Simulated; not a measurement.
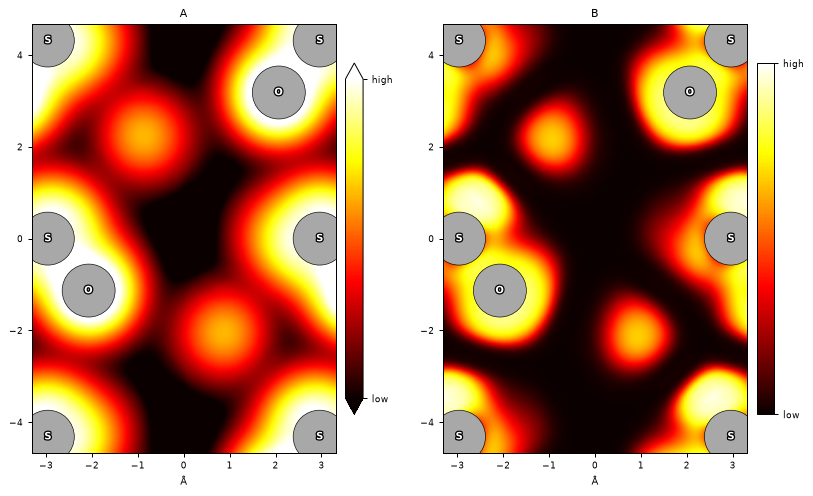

SO2: 2 fields on the (101) plane of the conventional cell, with unlabelled colour scales. Grey discs cover the atomic cores.

Space group Aea2.

Computed with an electronic-structure code, DFT r2SCAN, scalar-relativistic, plane waves, PAW.

```
S O
1.0
     5.99041    0.00000    0.00000
     0.00000    5.92324    0.00000
     0.00000    0.00000    6.21560
S O
4 8
Direct
  0.00000 0.50000 0.49753
  0.00000 0.00000 0.99753
  0.50000 0.00000 0.49753
  0.50000 0.50000 0.99753
  0.14134 0.15018 0.11924
  0.14134 0.65018 0.61924
  0.85866 0.84982 0.11924
  0.85866 0.34982 0.61924
  0.35866 0.65018 0.11924
  0.35866 0.15018 0.61924
  0.64134 0.34982 0.11924
  0.64134 0.84982 0.61924
```

Q: Which field does each panel show? The fields are: electron localisation function and valence pseudo-density.

A: Panel A: valence pseudo-density. Panel B: electron localisation function. From the grid: S–O (1.44 Å): ρ is about 2.4 e/Å³ halfway; the ELF peaks at about 0.80 between the atoms (a shared but strongly polarised pair).

Time and hardware: the r2SCAN single point behind this (6 atoms in its input) needed 27 s of wall time on 8 threads (processor not recorded). The command was `dft run input.yaml --threads 8 --pin off --max-ram 22528MiB --backend cpu --events-out ev --progress --plain --runs-dir out`. The program was a development build.
